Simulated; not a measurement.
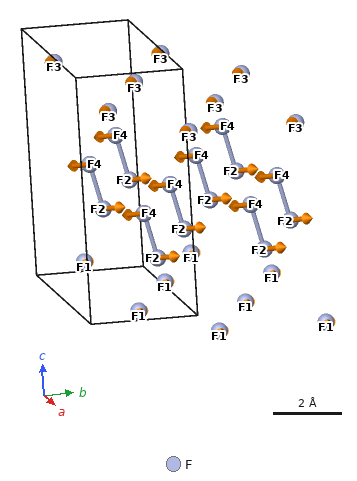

A relaxation of crystalline F (set up in C2/c). The starting structure is drawn; orange arrows show the displacements (the part carried along by the change of the cell is left out), magnified 5 times.

The picture is a ball-and-stick view of the conventional cell (2 times the calculation's cell), repeated 2 × 2 × 1 with one cell outlined, seen slightly off an axis. Lengths and directions refer to the drawn axes.

Phase: solid alpha-F2.

Level of theory: DFT, r2SCAN, plane waves (500 eV) with PAW, scalar-relativistic. Set-up: plane-wave cutoff 500 eV; k-point mesh 6 × 6 × 3; occupations fermi dirac; smearing width 0.05 eV; no spin polarisation; cell and atoms relaxed; force threshold 0.01 eV/Å; at most 60 steps.

Describe the change and its energy.

The largest moves relative to the cell, 0.20 Å, are those of F1, F2, F3 and F4. F2 goes roughly along [3 2 0]. The volume changes by −11.2 %, with a 5.500 → 5.117 Å (−7.0 %), b 3.280 → 3.359 Å (+2.4 %), c 7.280 → 6.635 Å (−8.9 %), β 102.2° → 89.9°. Some distances before and after: F1–F3 1.488 → 1.400 Å. The space group stays C2/c (No. 15). The energy falls by 66.8 meV per atom in 23 accepted moves (29 points after the start). The largest force component goes from 2.4 to 0.0014 eV/Å. The pressure goes from −6.73 to 0.00 GPa. The line search rejected the trial steps at points 6, 14, 23, 27 of the run, counted from 0. The SCF was repeated twice at an unchanged geometry on a basis and grid sized afresh for the cell, which shifted the energy by 3.0 meV per atom at most. Cost: 3.3 min on 1 thread of Intel(R) Xeon(R) Platinum 8259CL CPU @ 2.50GHz (Skylake/Cascade Lake) (shared host), peak memory 0.66 GiB.
